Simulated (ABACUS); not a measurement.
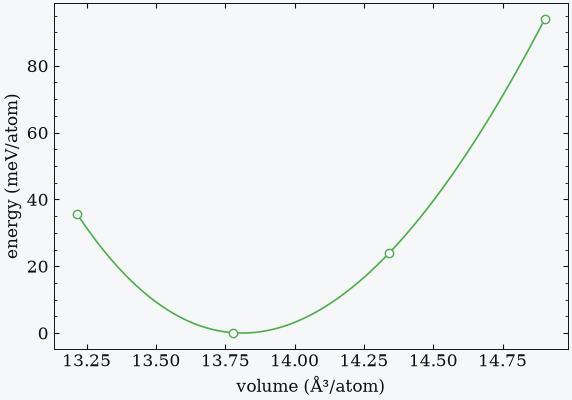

The plot gives the computed energy against volume.

How it was computed, with ABACUS 3.10.1: DFT in plane waves or numerical atomic orbitals with pseudopotentials, no spin polarisation; energies at scaled volumes of the given cell, shape and fractions fixed, counted from the fit's minimum, third-order Birch-Murnaghan fit. Level: LDA-PW92.

For which of these solids was it computed?
A. Si, Fd-3m (No. 227)
B. BN, R3m (No. 160)
C. Ir, Fm-3m (No. 225)

C, Ir: energy from 0.10 meV/atom to 93.99 meV/atom, V0 13.81 Å³/atom, B0 407 GPa. The others give: BN, energy from 0.05 meV/atom to 38.27 meV/atom, V0 8.986 Å³/atom, B0 247 GPa; Si, energy from 0.25 meV/atom to 40.01 meV/atom, V0 19.63 Å³/atom, B0 96.4 GPa.

For BN, limits of the calculation: shape and atomic fractions are frozen while scaling, which makes layered, chain and framework solids too stiff.

Time and hardware: 13 of the runs behind this (LDA-PW92 equation of state) took 1.2 to 19 s of wall time each (median 1.8 s), on 4 MPI ranks of various Intel Xeon processors. The hosts were shared with other jobs, which can slow a run.
